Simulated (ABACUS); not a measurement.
CaF₂: band-structure run (part 1 of 2)

The run: band-structure run of CaF₂ (Fm-3m, 3 atoms in the cell). Method and program: Kohn-Sham DFT of a periodic cell, PBEsol, PseudoDojo NC SR 0.4.1 PBEsol standard, no spin polarisation (ABACUS 3.10.1).

The structure derives from an entry of the Crystallography Open Database. It belongs to a series of runs on one base structure; here: bands on the converged density.

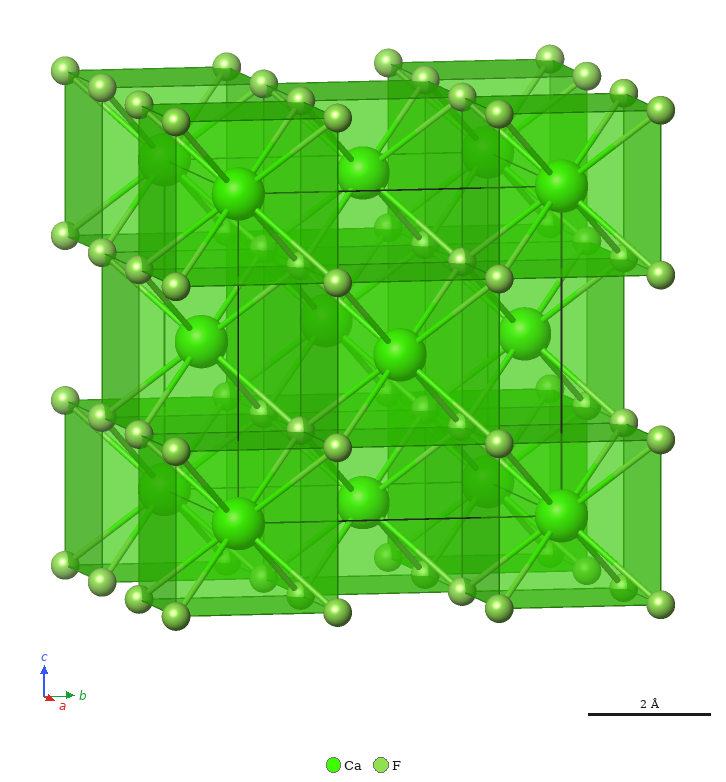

*The structure (polyhedral view of the cell 4 times as large as that of the calculation, set on its symmetry axes, seen slightly off an axis; polyhedra are completed across the faces of the cell). An atom can appear more than once, as a periodic image.*

## The input
```
INPUT_PARAMETERS
suffix              CaF2
calculation         nscf
basis_type          pw
pseudo_dir          ./
symmetry            -1
dft_functional      pbesol
ecutwfc             84.0
pseudo_rcut         7
nspin               1
nbands              22
ks_solver           dav
smearing_method     fd
smearing_sigma      0.00367493
scf_thr             1e-08
scf_nmax            100
mixing_type         broyden
mixing_beta         0.7
init_chg            file
pw_diag_thr         1e-07
out_band            1
kpar                4
```

## File STRU
```
ATOMIC_SPECIES
Ca 40.0780 Ca.upf
F 18.9984 F.upf

LATTICE_CONSTANT
1.8897261246

LATTICE_VECTORS
0.0000000000 2.7310000000 2.7310000000
2.7310000000 0.0000000000 2.7310000000
2.7310000000 2.7310000000 0.0000000000

ATOMIC_POSITIONS
Cartesian

Ca
0.0
1
0.0000000000 0.0000000000 0.0000000000 1 1 1

F
0.0
2
4.0965000000 4.0965000000 4.0965000000 1 1 1
1.3655000000 1.3655000000 1.3655000000 1 1 1
```

## File KPT
```
K_POINTS
12
Line
0.00000000 0.00000000 0.00000000 10 // G
0.50000000 0.00000000 0.50000000 10 // X
0.50000000 0.25000000 0.75000000 10 // W
0.37500000 0.37500000 0.75000000 10 // K
0.00000000 0.00000000 0.00000000 10 // G
0.50000000 0.50000000 0.50000000 10 // L
0.62500000 0.25000000 0.62500000 10 // U
0.50000000 0.25000000 0.75000000 10 // W
0.50000000 0.50000000 0.50000000 10 // L
0.37500000 0.37500000 0.75000000 1 // K
0.62500000 0.25000000 0.62500000 10 // U
0.50000000 0.00000000 0.50000000 1 // X
```

Machine: 4 threads of AMD EPYC (Zen 5), 16 GiB of memory available, shared host.

Run as:
```bash
OMP_NUM_THREADS=1 mpirun -np 4 abacus > log
```

## The program's output
```
ABACUS v3.10.1

               Atomic-orbital Based Ab-initio Computation at UStc

 ------------------------------------------------------------------------------------

 READING GENERAL INFORMATION
                           global_out_dir = OUT.CaF2/
                           global_in_card = INPUT
                               pseudo_dir = ./
                              orbital_dir =
                                    DSIZE = 4
                                    GSIZE = 1

 READING UNITCELL INFORMATION
                                    ntype = 2
                  lattice constant (Bohr) = 1.88973
              lattice constant (Angstrom) = 1

 READING ATOM TYPE 1
                               atom label = Ca
                      L=0, number of zeta = 1
                      L=1, number of zeta = 1
                      L=2, number of zeta = 1
             number of atom for this type = 1

 READING ATOM TYPE 2
                               atom label = F
                      L=0, number of zeta = 1
                      L=1, number of zeta = 1
                      L=2, number of zeta = 1
             number of atom for this type = 2

                        TOTAL ATOM NUMBER = 3
CARTESIAN COORDINATES ( UNIT =       1.889726124600 Bohr ).
    atom                   x                   y                   z     mag                  vx                  vy                  vz
tauc_Ca1            0.0000000000        0.0000000000        0.0000000000  0.0000        0.0000000000        0.0000000000        0.0000000000
tauc_F1            4.0965000000        4.0965000000        4.0965000000  0.0000        0.0000000000        0.0000000000        0.0000000000
tauc_F2            1.3655000000        1.3655000000        1.3655000000  0.0000        0.0000000000        0.0000000000        0.0000000000

                          Volume (Bohr^3) = 274.911
                             Volume (A^3) = 40.7375

 Lattice vectors: (Cartesian coordinate: in unit of a_0)
                   +0              +2.731              +2.731
               +2.731                  +0              +2.731
               +2.731              +2.731                  +0
 Reciprocal vectors: (Cartesian coordinate: in unit of 2 pi/a_0)
            -0.183083           +0.183083           +0.183083
            +0.183083           -0.183083           +0.183083
            +0.183083           +0.183083           -0.183083
 The esolver type has been set to : ksdft_pw

                PAO radial cut off (Bohr) = 7

 Read in pseudopotential file is Ca.upf
                     pseudopotential type = NC
          exchange-correlation functional = PBESOL
                 nonlocal core correction = 1
                        valence electrons = 10
                                     lmax = 2
                           number of zeta = 3
                     number of projectors = 6
                           L of projector = 0
                           L of projector = 0
                           L of projector = 1
                           L of projector = 1
                           L of projector = 2
                           L of projector = 2
                PAO radial cut off (Bohr) = 7

 Read in pseudopotential file is F.upf
                     pseudopotential type = NC
          exchange-correlation functional = PBESOL
                 nonlocal core correction = 1
                        valence electrons = 7
                                     lmax = 2
                           number of zeta = 2
                     number of projectors = 5
                           L of projector = 0
                           L of projector = 0
                           L of projector = 1
                           L of projector = 1
                           L of projector = 2
     initial pseudo atomic orbital number = 13

 SETUP THE ELECTRONS NUMBER
            electron number of element Ca = 10
      total electron number of element Ca = 10
             electron number of element F = 7
       total electron number of element F = 14
            AUTOSET number of electrons:  = 24
                           occupied bands = 12
                                   NBANDS = 22
                                   NLOCAL = 27

%%%%%%%%%%%%%%%%%%%%%%%%%%%%%%%%%%%%%%%%%%%%%%%%%%%%%%%%%%%%%%%%%%%%%%%%%%%%%%%%%%%%%%%%%%%%%%%%%%%%%%%%%%
 Warning: the number of valence electrons in pseudopotential > 2 for Ca: [Ar] 4s2
 Pseudopotentials with additional electrons can yield (more) accurate outcomes, but may be less efficient.
 If you're confident that your chosen pseudopotential is appropriate, you can safely ignore this warning.
%%%%%%%%%%%%%%%%%%%%%%%%%%%%%%%%%%%%%%%%%%%%%%%%%%%%%%%%%%%%%%%%%%%%%%%%%%%%%%%%%%%%%%%%%%%%%%%%%%%%%%%%%%

 SETUP THE PLANE WAVE BASIS
 energy cutoff for charge/potential (unit:Ry) = 336
            fft grid for charge/potential = [ 45, 45, 45 ]
                        fft grid division = [ 1, 1, 1 ]
        big fft grid for charge/potential = [ 45, 45, 45 ]
                                     nbxx = 91125
                                     nrxx = 91125

 SETUP PLANE WAVES FOR CHARGE/POTENTIAL
                    number of plane waves = 28571
                         number of sticks = 1237

 PARALLEL PW FOR CHARGE/POTENTIAL
     PROC   COLUMNS(POT)             PW
        1           1237          28571
 --------------- sum -------------------
        1           1237          28571
                            number of |g| = 304
                                  max |g| = 30.3016
                                  min |g| = 0

----------- Double Check Mixing Parameters Begin ------------
mixing_type: broyden
mixing_beta: 0.7
mixing_gg0: 1
mixing_gg0_min: 0.1
mixing_ndim: 8
----------- Double Check Mixing Parameters End ------------

 SETUP K-POINTS
                                    nspin = 1
                                   nkstot = 102
K-POINTS DIRECT COORDINATES
 KPOINTS    DIRECT_X    DIRECT_Y    DIRECT_Z  WEIGHT
       1  0.00000000  0.00000000  0.00000000  1.0000
       2  0.05000000  0.00000000  0.05000000  1.0000
       3  0.10000000  0.00000000  0.10000000  1.0000
       4  0.15000000  0.00000000  0.15000000  1.0000
       5  0.20000000  0.00000000  0.20000000  1.0000
       6  0.25000000  0.00000000  0.25000000  1.0000
       7  0.30000000  0.00000000  0.30000000  1.0000
       8  0.35000000  0.00000000  0.35000000  1.0000
       9  0.40000000  0.00000000  0.40000000  1.0000
      10  0.45000000  0.00000000  0.45000000  1.0000
      11  0.50000000  0.00000000  0.50000000  1.0000
      12  0.50000000  0.02500000  0.52500000  1.0000
      13  0.50000000  0.05000000  0.55000000  1.0000
      14  0.50000000  0.07500000  0.57500000  1.0000
      15  0.50000000  0.10000000  0.60000000  1.0000
      16  0.50000000  0.12500000  0.62500000  1.0000
      17  0.50000000  0.15000000  0.65000000  1.0000
      18  0.50000000  0.17500000  0.67500000  1.0000
      19  0.50000000  0.20000000  0.70000000  1.0000
      20  0.50000000  0.22500000  0.72500000  1.0000
      21  0.50000000  0.25000000  0.75000000  1.0000
      22  0.48750000  0.26250000  0.75000000  1.0000
      23  0.47500000  0.27500000  0.75000000  1.0000
      24  0.46250000  0.28750000  0.75000000  1.0000
      25  0.45000000  0.30000000  0.75000000  1.0000
      26  0.43750000  0.31250000  0.75000000  1.0000
      27  0.42500000  0.32500000  0.75000000  1.0000
      28  0.41250000  0.33750000  0.75000000  1.0000
      29  0.40000000  0.35000000  0.75000000  1.0000
      30  0.38750000  0.36250000  0.75000000  1.0000
[... 72 further k points ...]

           k-point number in this process = 26
       minimum distributed K point number = 25

[... K-POINTS CARTESIAN COORDINATES: 26 rows ...]

[... K-POINTS DIRECT COORDINATES: 26 rows ...]

 SETUP PLANE WAVES FOR WAVE FUNCTIONS
     energy cutoff for wavefunc (unit:Ry) = 84
              fft grid for wave functions = [ 45, 45, 45 ]
                    number of plane waves = 4477
                         number of sticks = 361

 PARALLEL PW FOR WAVE FUNCTIONS
     PROC   COLUMNS(POT)             PW
        1            361           4477
 --------------- sum -------------------
        1            361           4477

 SETUP NONLOCAL PSEUDOPOTENTIALS IN PLANE WAVE BASIS
 Ca non-local projectors:
 projector 1 L=0
 projector 2 L=0
 projector 3 L=1
 projector 4 L=1
 projector 5 L=2
 projector 6 L=2
 F non-local projectors:
 projector 1 L=0
 projector 2 L=0
 projector 3 L=1
 projector 4 L=1
 projector 5 L=2
      TOTAL NUMBER OF NONLOCAL PROJECTORS = 44

 Init Non-Local PseudoPotential table :
 Init Non-Local-Pseudopotential done.

                                     npwx = 3599

 Make real space PAO into reciprocal space.
       max mesh points in Pseudopotential = 701
     dq(describe PAO in reciprocal space) = 0.01
                                    max q = 1104

 number of pseudo atomic orbitals for Ca is 3
WARNING: norm of atomic wavefunction # 3 of atomic type Ca is 0.979109, renormalized

 number of pseudo atomic orbitals for F is 2
WARNING: norm of atomic wavefunction # 2 of atomic type F is 0.999994, renormalized
```
